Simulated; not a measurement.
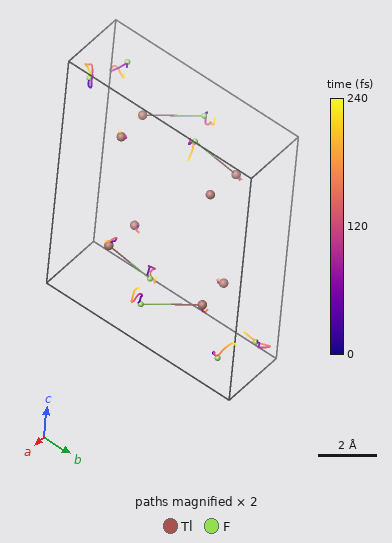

A Born-Oppenheimer molecular dynamics run of a 16-atom cell of TlF (set up in Pbcm), 240 fs long. Lines trace each atom's path, coloured by time; spheres stand at the starting positions. The excursions are magnified 2 times. Seen slightly off an axis in the reduced simulation cell.

The calculation used DFT PBE+D3(BJ), scalar-relativistic, plane waves, PAW. Set-up: plane-wave cutoff 420 eV; k-point mesh 2 × 2 × 2; Fermi-Dirac smearing 0.02 eV; Langevin thermostat and barostat (NPT); set temperature 200 K; time step 8 fs; friction 0.02 per fs; target pressure 0 GPa.

Input file:
```yaml
crystal:
  lattice:
    - [0.0, 5.4886, -5.183]
    - [0.0, -5.4886, -5.183]
    - [-6.09556, 0.0, 5.183]
  atoms:
    - { symbol: Tl, position: [0.2523, 0.2427, 0.745] }
    - { symbol: Tl, position: [0.7523, 0.7427, 0.745] }
    - { symbol: Tl, position: [0.2477, 0.2573, 0.255] }
    - { symbol: Tl, position: [0.7477, 0.7573, 0.255] }
    - { symbol: Tl, position: [0.2427, 0.7523, 0.745] }
    - { symbol: Tl, position: [0.7427, 0.2523, 0.745] }
    - { symbol: Tl, position: [0.2573, 0.7477, 0.255] }
    - { symbol: Tl, position: [0.7573, 0.2477, 0.255] }
    - { symbol: F, position: [0.97675, 0.91395, 0.1407] }
    - { symbol: F, position: [0.47675, 0.41395, 0.1407] }
    - { symbol: F, position: [0.52325, 0.58605, 0.8593] }
    - { symbol: F, position: [0.02325, 0.08605, 0.8593] }
    - { symbol: F, position: [0.91395, 0.47675, 0.1407] }
    - { symbol: F, position: [0.41395, 0.97675, 0.1407] }
    - { symbol: F, position: [0.58605, 0.02325, 0.8593] }
    - { symbol: F, position: [0.08605, 0.52325, 0.8593] }
basis:
  ecutwfc: 420
kpoints:
  mp_grid: { grid: [2, 2, 2], shift: [0.5, 0.5, 0.5] }
hamiltonian:
  xc: pbe
  dispersion: d3bj
scf:
  occupations: { method: fermi_dirac, width: 0.02 }
  lower_state_search: "off"
  convergence: { dr2_threshold: 1.0e-07 }
output:
  forces: true
  stress: true
md:
  timestep: 8.0
  n_steps: 30
  ensemble: npt_langevin
  temperature: 200.0
  initial_velocities: maxwell_boltzmann
  seed: 64723
  friction: 0.02
  pressure: 0.0
```

Command:
```bash
dft run input.yaml --threads 4 --pin off --max-ram 5120MiB --backend cpu --events-out ev --progress --plain --runs-dir out
```

Q: What do the traces tell about the motion?

A: In the second half of the run the atoms are, in the root-mean-square, this far from where they began (common drift taken out): F 0.22 Å, Tl 0.11 Å. That is small against the typical shortest distance between atoms in the first frame, about 2.4 Å: the atoms vibrate about their sites and the arrangement holds. The mean temperature in the second half is 213 K (standard deviation 27 K). The potential energy in the second half lies on average 19.6 meV per atom above the first frame. The mean pressure there is 1.2 GPa. The volume ends +1.0 % from the start. The time step of 8 fs is long for the fastest vibrations here (lightest element fluorine).

The run took about 4 core-minutes on a shared host.
